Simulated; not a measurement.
# Single-point calculation, with input and output: Si4C4N (part 2 of 3)

The same run, continued: Si4C4N (slab, 9 atoms in the cell); DFT LDA, scalar-relativistic, plane waves, PAW, PAW set soft_1, spin-polarised; cutoff 420 eV, 9×6×1 k-mesh, Gaussian smearing of 0.05 eV, collinear spins. The structure derives from an entry of the Crystallography Open Database.

Geometry of the input (Å; fractional positions):
```
3.0563  0.0000  0.0000
0.0000  5.0163  0.0000
0.0000  0.0000  20.4250
Si 0.0000  0.9954  0.1958
C  0.0000  0.6196  0.1958
Si 0.5000  0.4954  0.2390
C  0.5000  0.1196  0.2390
Si 0.5000  0.9933  0.3292
C  0.5000  0.6245  0.3295
Si 0.0000  0.4657  0.3562
C  0.0000  0.1236  0.3635
N  0.5000  0.6236  0.4071
```

What the program printed, continued
```
SCF iter   1: F=—  HF=-3780.607778 eV  |F-HF|=—  |Δ(HF+E_count)|=         —  Δρ=4.79e-2 (↑4.79e-2 ↓4.78e-2)  dr2=3.00e1  dr2_m=1.79e0  M=1.000 μB ∫|m|=1.372 μB  β_m=0.30  ethr=3.10e-3  p=-0.000 e·Å  D=-5.91e-7 V/Å  ΔV_dip=0.00 eV  dr2_dipole=3.42e-1  V_vac-E_F(+/−)=8.19/8.19 eV  ⟨swp⟩=11.0  Hψ=9135  notcnv=0  defer=33
efield: sawtooth ramp at fractional position 0.7815 (placed from the atoms, in the widest stretch of the axis that holds none; the zero of the levels goes with the place), width 0.0400; the density the first Hamiltonian is built on has a dipole p = -0.000 e·Å; the dipole correction subtracts the counter field D = -5.91e-7 V/Å, which shifts the + side's vacuum level by +0.00 eV against the − side's; the planar-averaged density in the ramp window peaks in size at 1.0e-6 e/Å³
preconditioner: auto → LDOS  [metal: Δε(μ)=0.053 eV  Ē_g=12.506 eV  σ=0.050 eV  W_gap=0.48  n_scr=30 (ndim 8)  ℏωp=12.8 eV  f_vac=0.612  D(μ)=2.01/eV (n_scr^D=6)]
spin=Collinear: LDOS preconditioning applied to the charge; magnetization (m = ρ↑ − ρ↓) channel mixes plain (no charge-response kernel on spin).
SCF iter   2: F=—  HF=-3774.219731 eV  |F-HF|=—  |Δ(HF+E_count)|=    6.39e0  Δρ=2.72e-2 (↑2.72e-2 ↓2.58e-2)  dr2=5.53e0  dr2_m=1.01e0  M=1.032 μB ∫|m|=1.366 μB  β_m=0.30  ethr=3.10e-3  p=-0.242 e·Å  D=-1.40e-1 V/Å  ΔV_dip=2.85 eV  dr2_dipole=1.48e-1  V_vac-E_F(+/−)=8.03/5.18 eV  ⟨swp⟩=6.0  Hψ=3698  notcnv=0  defer=177  κ⁻¹=1.0e0(r=1)
SCF iter   3: F=—  HF=-3773.428468 eV  |F-HF|=—  |Δ(HF+E_count)|=   7.91e-1  Δρ=1.82e-2 (↑1.82e-2 ↓1.76e-2)  dr2=2.59e0  dr2_m=6.52e-1  M=1.061 μB ∫|m|=1.310 μB  β_m=0.30  ethr=3.10e-3  p=-0.254 e·Å  D=-1.47e-1 V/Å  ΔV_dip=3.00 eV  dr2_dipole=5.73e-1  V_vac-E_F(+/−)=7.68/4.69 eV  ⟨swp⟩=3.5  Hψ=2276  notcnv=0  defer=176  κ⁻¹=4.0e-2(r=2)
SCF iter   4: F=—  HF=-3773.344270 eV  |F-HF|=—  |Δ(HF+E_count)|=   8.42e-2  Δρ=1.57e-2 (↑1.35e-2 ↓1.57e-2)  dr2=5.26e-1  dr2_m=5.10e-1  M=1.000 μB ∫|m|=1.175 μB  β_m=0.30  ethr=3.10e-3  p=-0.152 e·Å  D=-8.79e-2 V/Å  ΔV_dip=1.79 eV  dr2_dipole=4.41e-4  V_vac-E_F(+/−)=7.29/5.49 eV  ⟨swp⟩=4.1  Hψ=2286  notcnv=0  defer=185  κ⁻¹=2.6e-2(r=3)
SCF iter   5: F=—  HF=-3773.396121 eV  |F-HF|=—  |Δ(HF+E_count)|=   5.19e-2  Δρ=1.34e-2 (↑9.71e-3 ↓1.34e-2)  dr2=2.64e-1  dr2_m=3.55e-1  M=0.982 μB ∫|m|=1.125 μB  β_m=0.30  ethr=1.42e-3  p=-0.174 e·Å  D=-1.01e-1 V/Å  ΔV_dip=2.05 eV  dr2_dipole=2.40e-2  V_vac-E_F(+/−)=7.14/5.09 eV  ⟨swp⟩=3.9  Hψ=2126  notcnv=0  defer=185  κ⁻¹=1.2e-3(r=4)
SCF iter   6: F=—  HF=-3773.486616 eV  |F-HF|=—  |Δ(HF+E_count)|=   9.05e-2  Δρ=1.14e-2 (↑7.17e-3 ↓1.14e-2)  dr2=1.81e-1  dr2_m=2.29e-1  M=0.939 μB ∫|m|=1.062 μB  β_m=0.30  ethr=7.14e-4  p=-0.166 e·Å  D=-9.57e-2 V/Å  ΔV_dip=1.95 eV  dr2_dipole=8.68e-4  V_vac-E_F(+/−)=7.16/5.21 eV  ⟨swp⟩=1.4  Hψ=1090  notcnv=0  defer=185  κ⁻¹=4.3e-5(r=5)
SCF iter   7: F=—  HF=-3773.557397 eV  |F-HF|=—  |Δ(HF+E_count)|=   7.08e-2  Δρ=1.08e-2 (↑5.31e-3 ↓1.08e-2)  dr2=2.82e-1  dr2_m=1.61e-1  M=0.849 μB ∫|m|=0.962 μB  β_m=0.30  ethr=4.90e-4  p=-0.166 e·Å  D=-9.57e-2 V/Å  ΔV_dip=1.95 eV  dr2_dipole=3.98e-4  V_vac-E_F(+/−)=7.21/5.26 eV  ⟨swp⟩=1.6  Hψ=1096  notcnv=0  defer=185  κ⁻¹=4.3e-5(r=6)
SCF iter   8: F=—  HF=-3773.608670 eV  |F-HF|=—  |Δ(HF+E_count)|=   5.13e-2  Δρ=1.01e-2 (↑3.86e-3 ↓1.01e-2)  dr2=4.34e-1  dr2_m=1.17e-1  M=0.807 μB ∫|m|=0.904 μB  β_m=0.30  ethr=4.90e-4  p=-0.145 e·Å  D=-8.35e-2 V/Å  ΔV_dip=1.71 eV  dr2_dipole=3.47e-2  V_vac-E_F(+/−)=7.02/5.31 eV  ⟨swp⟩=2.6  Hψ=1481  notcnv=0  defer=185  κ⁻¹=2.0e-5(r=7)
SCF iter   9: F=—  HF=-3773.655634 eV  |F-HF|=—  |Δ(HF+E_count)|=   4.70e-2  Δρ=9.32e-3 (↑3.00e-3 ↓9.32e-3)  dr2=5.64e-1  dr2_m=7.56e-2  M=0.799 μB ∫|m|=0.882 μB  β_m=1.20  ethr=4.90e-4  p=-0.142 e·Å  D=-8.19e-2 V/Å  ΔV_dip=1.67 eV  dr2_dipole=4.55e-2  V_vac-E_F(+/−)=6.99/5.31 eV  ⟨swp⟩=1.3  Hψ=1219  notcnv=0  defer=182
Mixer restart at iter 9: flushing history
spin-set hold released at iteration 9 (site moments contracting): the magnetisation degrees of freedom join the quasi-Newton model from the next iteration; the mixer history was flushed
SCF iter  10: F=—  HF=-3773.655852 eV  |F-HF|=—  |Δ(HF+E_count)|=   2.18e-4  Δρ=4.37e-3 (↑2.93e-3 ↓4.37e-3)  dr2=3.10e-1  dr2_m=2.99e-3  M=0.757 μB ∫|m|=0.804 μB  β_m=0.38  ethr=4.90e-4  p=-0.148 e·Å  D=-8.54e-2 V/Å  ΔV_dip=1.74 eV  dr2_dipole=1.94e-2  V_vac-E_F(+/−)=7.00/5.26 eV  ⟨swp⟩=2.4  Hψ=1617  notcnv=0  defer=182
density mixer auto → msr1: a metal under ldos (density of states about μ 0.86 of a free-electron gas's, 30 screened modes)
SCF iter  11: F=—  HF=-3773.622406 eV  |F-HF|=—  |Δ(HF+E_count)|=   3.34e-2  Δρ=3.19e-3 (↑3.19e-3 ↓1.26e-3)  dr2=5.49e-2  dr2_m=8.11e-3  M=0.643 μB ∫|m|=0.672 μB  β_m=0.67  ethr=4.90e-4  p=-0.155 e·Å  D=-8.93e-2 V/Å  ΔV_dip=1.82 eV  dr2_dipole=7.17e-4  V_vac-E_F(+/−)=6.98/5.16 eV  ⟨swp⟩=2.3  Hψ=1454  notcnv=0  defer=181
SCF iter  12: F=—  HF=-3773.640145 eV  |F-HF|=—  |Δ(HF+E_count)|=   1.77e-2  Δρ=1.43e-3 (↑1.43e-3 ↓6.89e-4)  dr2=2.00e-2  dr2_m=7.45e-4  M=0.602 μB ∫|m|=0.626 μB  β_m=0.65  ethr=1.48e-4  p=-0.155 e·Å  D=-8.98e-2 V/Å  ΔV_dip=1.83 eV  dr2_dipole=8.50e-4  V_vac-E_F(+/−)=6.99/5.16 eV  ⟨swp⟩=2.4  Hψ=1767  notcnv=0  defer=185
SCF iter  13: F=—  HF=-3773.638821 eV  |F-HF|=—  |Δ(HF+E_count)|=   1.32e-3  Δρ=8.93e-4 (↑8.93e-4 ↓2.71e-4)  dr2=3.31e-3  dr2_m=5.82e-4  M=0.565 μB ∫|m|=0.588 μB  β_m=0.83  ethr=5.41e-5  p=-0.157 e·Å  D=-9.07e-2 V/Å  ΔV_dip=1.85 eV  dr2_dipole=3.88e-5  V_vac-E_F(+/−)=7.00/5.15 eV  ⟨swp⟩=1.4  Hψ=994  notcnv=0  defer=185
SCF iter  14: F=—  HF=-3773.639874 eV  |F-HF|=—  |Δ(HF+E_count)|=   1.05e-3  Δρ=4.47e-4 (↑4.47e-4 ↓3.65e-4)  dr2=3.53e-4  dr2_m=4.26e-4  M=0.505 μB ∫|m|=0.530 μB  β_m=0.91  ethr=8.96e-6  p=-0.158 e·Å  D=-9.13e-2 V/Å  ΔV_dip=1.86 eV  dr2_dipole=5.52e-5  V_vac-E_F(+/−)=7.01/5.15 eV  ⟨swp⟩=2.5  Hψ=1736  notcnv=0  defer=185
SCF iter  15: F=—  HF=-3773.641203 eV  |F-HF|=—  |Δ(HF+E_count)|=   1.33e-3  Δρ=7.42e-4 (↑7.42e-4 ↓6.36e-4)  dr2=1.63e-3  dr2_m=1.20e-3  M=0.407 μB ∫|m|=0.433 μB  β_m=0.58  ethr=9.53e-7  p=-0.158 e·Å  D=-9.14e-2 V/Å  ΔV_dip=1.87 eV  dr2_dipole=1.06e-4  V_vac-E_F(+/−)=7.02/5.15 eV  ⟨swp⟩=2.8  Hψ=2070  notcnv=0  defer=185  recentre
SCF iter  16: F=-3773.643654 eV  HF=-3773.642684 eV  |F-HF|=9.70e-4  |Δ(HF+E_count)|=   1.48e-3  Δρ=8.26e-4 (↑8.06e-4 ↓8.26e-4)  dr2=4.69e-4  dr2_m=1.80e-3  M=0.318 μB ∫|m|=0.349 μB  β_m=0.47  ethr=9.53e-7  p=-0.158 e·Å  D=-9.11e-2 V/Å  ΔV_dip=1.86 eV  dr2_dipole=8.48e-8  V_vac-E_F(+/−)=7.01/5.15 eV  ⟨swp⟩=2.6  Hψ=1901  notcnv=0  defer=185
SCF iter  17: F=-3773.647944 eV  HF=-3773.646599 eV  |F-HF|=1.35e-3  |Δ(HF+E_count)|=   3.91e-3  Δρ=9.02e-4 (↑8.25e-4 ↓9.02e-4)  dr2=2.17e-4  dr2_m=2.12e-3  M=0.176 μB ∫|m|=0.211 μB  β_m=0.42  ethr=9.53e-7  p=-0.157 e·Å  D=-9.09e-2 V/Å  ΔV_dip=1.86 eV  dr2_dipole=4.03e-5  V_vac-E_F(+/−)=7.00/5.14 eV  ⟨swp⟩=3.9  Hψ=2498  notcnv=0  defer=180
SCF iter  18: F=-3773.650106 eV  HF=-3773.651157 eV  |F-HF|=1.05e-3  |Δ(HF+E_count)|=   4.56e-3  Δρ=3.52e-4 (↑2.79e-4 ↓3.52e-4)  dr2=1.28e-3  dr2_m=1.42e-4  M=0.017 μB ∫|m|=0.035 μB  β_m=0.61  ethr=5.86e-7  p=-0.158 e·Å  D=-9.11e-2 V/Å  ΔV_dip=1.86 eV  dr2_dipole=5.00e-5  V_vac-E_F(+/−)=6.97/5.11 eV  ⟨swp⟩=4.0  Hψ=2687  notcnv=0  defer=180
SCF iter  19: F=-3773.649907 eV  HF=-3773.649637 eV  |F-HF|=2.70e-4  |Δ(HF+E_count)|=   1.52e-3  Δρ=6.49e-4 (↑6.49e-4 ↓5.94e-4)  dr2=6.33e-4  dr2_m=1.03e-3  M=-0.097 μB ∫|m|=0.107 μB  β_m=0.72  ethr=5.86e-7  p=-0.158 e·Å  D=-9.12e-2 V/Å  ΔV_dip=1.86 eV  dr2_dipole=3.66e-5  V_vac-E_F(+/−)=6.99/5.13 eV  ⟨swp⟩=3.4  Hψ=2617  notcnv=0  defer=180
SCF iter  20: F=-3773.649697 eV  HF=-3773.649361 eV  |F-HF|=3.36e-4  |Δ(HF+E_count)|=   2.76e-4  Δρ=6.31e-4 (↑6.31e-4 ↓6.26e-4)  dr2=5.10e-4  dr2_m=1.06e-3  M=0.113 μB ∫|m|=0.135 μB  β_m=0.67  ethr=5.86e-7  p=-0.158 e·Å  D=-9.13e-2 V/Å  ΔV_dip=1.86 eV  dr2_dipole=2.29e-5  V_vac-E_F(+/−)=6.99/5.13 eV  ⟨swp⟩=4.5  Hψ=2993  notcnv=0  defer=180
SCF iter  21: F=-3773.650673 eV  HF=-3773.650576 eV  |F-HF|=9.69e-5  |Δ(HF+E_count)|=   1.22e-3  Δρ=3.57e-4 (↑3.57e-4 ↓3.25e-4)  dr2=1.50e-4  dr2_m=3.14e-4  M=0.074 μB ∫|m|=0.088 μB  β_m=0.75  ethr=5.86e-7  p=-0.158 e·Å  D=-9.12e-2 V/Å  ΔV_dip=1.86 eV  dr2_dipole=1.37e-5  V_vac-E_F(+/−)=6.98/5.12 eV  ⟨swp⟩=2.4  Hψ=1857  notcnv=0  defer=180
SCF iter  22: F=-3773.651100 eV  HF=-3773.651104 eV  |F-HF|=3.63e-6  |Δ(HF+E_count)|=   5.28e-4  Δρ=1.11e-4 (↑1.11e-4 ↓8.46e-5)  dr2=2.27e-5  dr2_m=2.56e-5  M=0.030 μB ∫|m|=0.035 μB  β_m=0.75  ethr=4.05e-7  p=-0.158 e·Å  D=-9.11e-2 V/Å  ΔV_dip=1.86 eV  dr2_dipole=4.95e-6  V_vac-E_F(+/−)=6.98/5.12 eV  ⟨swp⟩=3.5  Hψ=2155  notcnv=0  defer=180
SCF iter  23: F=-3773.651163 eV  HF=-3773.651168 eV  |F-HF|=4.49e-6  |Δ(HF+E_count)|=   6.34e-5  Δρ=4.36e-5 (↑3.63e-5 ↓4.36e-5)  dr2=8.42e-6  dr2_m=3.57e-6  M=-0.007 μB ∫|m|=0.007 μB  β_m=0.88  ethr=6.13e-8  p=-0.157 e·Å  D=-9.10e-2 V/Å  ΔV_dip=1.86 eV  dr2_dipole=6.95e-9  V_vac-E_F(+/−)=6.97/5.12 eV  ⟨swp⟩=3.2  Hψ=2498  notcnv=0  defer=180
SCF iter  24: F=-3773.651169 eV  HF=-3773.651170 eV  |F-HF|=5.34e-7  |Δ(HF+E_count)|=   2.14e-6  Δρ=2.19e-5 (↑1.85e-5 ↓2.19e-5)  dr2=1.50e-6  dr2_m=1.02e-6  M=-0.006 μB ∫|m|=0.006 μB  β_m=0.85  ethr=2.28e-8  p=-0.157 e·Å  D=-9.09e-2 V/Å  ΔV_dip=1.86 eV  dr2_dipole=1.54e-8  V_vac-E_F(+/−)=6.97/5.12 eV  ⟨swp⟩=2.9  Hψ=1713  notcnv=0  defer=180
SCF iter  25: F=-3773.651171 eV  HF=-3773.651171 eV  |F-HF|=1.45e-8  |Δ(HF+E_count)|=   1.11e-6  Δρ=1.38e-5 (↑1.07e-5 ↓1.38e-5)  dr2=3.17e-7  dr2_m=3.96e-7  M=-0.004 μB ∫|m|=0.005 μB  β_m=0.84  ethr=4.05e-9  p=-0.157 e·Å  D=-9.09e-2 V/Å  ΔV_dip=1.86 eV  dr2_dipole=2.04e-8  V_vac-E_F(+/−)=6.97/5.12 eV  ⟨swp⟩=2.4  Hψ=1754  notcnv=0  defer=180
SCF iter  26: F=-3773.651171 eV  HF=-3773.651171 eV  |F-HF|=3.84e-8  |Δ(HF+E_count)|=   4.57e-7  Δρ=1.02e-5 (↑8.17e-6 ↓1.02e-5)  dr2=1.59e-7  dr2_m=2.22e-7  M=-0.003 μB ∫|m|=0.004 μB  β_m=0.92  ethr=8.57e-10  p=-0.157 e·Å  D=-9.09e-2 V/Å  ΔV_dip=1.86 eV  dr2_dipole=2.70e-9  V_vac-E_F(+/−)=6.97/5.12 eV  ⟨swp⟩=2.1  Hψ=1696  notcnv=0  defer=180
SCF iter  27: F=-3773.651172 eV  HF=-3773.651172 eV  |F-HF|=5.86e-9  |Δ(HF+E_count)|=   3.95e-7  Δρ=6.54e-6 (↑5.15e-6 ↓6.54e-6)  dr2=7.79e-8  dr2_m=8.73e-8  M=-0.002 μB ∫|m|=0.002 μB  β_m=0.96  ethr=2.70e-10  p=-0.157 e·Å  D=-9.09e-2 V/Å  ΔV_dip=1.86 eV  dr2_dipole=6.10e-10  V_vac-E_F(+/−)=6.97/5.12 eV  ⟨swp⟩=28.2  Hψ=13489  notcnv=0
SCF iter  28: F=-3773.651172 eV  HF=-3773.651172 eV  |F-HF|=6.23e-10  |Δ(HF+E_count)|=   2.08e-7  Δρ=2.95e-6 (↑2.44e-6 ↓2.95e-6)  dr2=2.10e-8  dr2_m=1.82e-8  M=-0.001 μB ∫|m|=0.001 μB  β_m=0.87  ethr=2.10e-10  p=-0.157 e·Å  D=-9.09e-2 V/Å  ΔV_dip=1.86 eV  dr2_dipole=4.34e-13  V_vac-E_F(+/−)=6.97/5.12 eV  ⟨swp⟩=12.4  Hψ=8847  notcnv=0
SCF iter  29: F=-3773.651172 eV  HF=-3773.651172 eV  |F-HF|=1.33e-10  |Δ(HF+E_count)|=   5.60e-8  Δρ=6.07e-7 (↑4.82e-7 ↓6.07e-7)  dr2=9.28e-10  dr2_m=7.11e-10  M=-0.000 μB ∫|m|=0.000 μB  β_m=0.80  ethr=5.67e-11  p=-0.157 e·Å  D=-9.09e-2 V/Å  ΔV_dip=1.86 eV  dr2_dipole=9.35e-13  V_vac-E_F(+/−)=6.97/5.12 eV  ⟨swp⟩=11.9  Hψ=8726  notcnv=0
SCF iter  30: F=-3773.651172 eV  HF=-3773.651172 eV  |F-HF|=1.00e-11  |Δ(HF+E_count)|=   2.33e-9  Δρ=1.06e-7 (↑7.65e-8 ↓1.06e-7)  dr2=5.38e-11  dr2_m=1.72e-11  M=-0.000 μB ∫|m|=0.000 μB  ethr=2.51e-12  p=-0.157 e·Å  D=-9.09e-2 V/Å  ΔV_dip=1.86 eV  dr2_dipole=5.46e-12  V_vac-E_F(+/−)=6.97/5.12 eV  ⟨swp⟩=9.8  Hψ=7368  notcnv=0
SCF 1 converged in 30 iterations: F = -3773.651172 eV  dr2 = 5.38e-11
  greatest PAW one-centre occupation: 0.825 electrons in one spin orbital (limit 2), on the N atom at site 8 (counted from 0), in its partial waves of l = 0
```

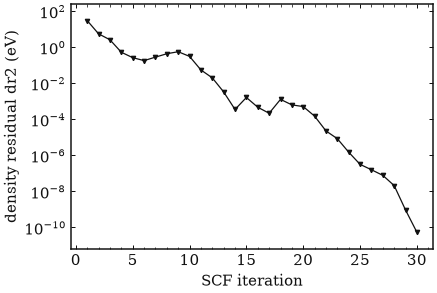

*Convergence of the self-consistent field: density residual dr2 against the SCF iteration.*

The residual falls unevenly and jumps up by a factor of two or more 2 times on the way down.

Time and hardware: the LDA single point behind this (9 atoms in its input) took 82 s of wall time on one thread of Intel Xeon Platinum 8488C (Sapphire Rapids), with a peak memory of 0.63 GiB. Launch command: `dft run input.yaml --threads 1 --pin off --max-ram 3072MiB --backend cpu --events-out ev --progress --plain --runs-dir out`. The host was shared with other jobs. The program was a development build.
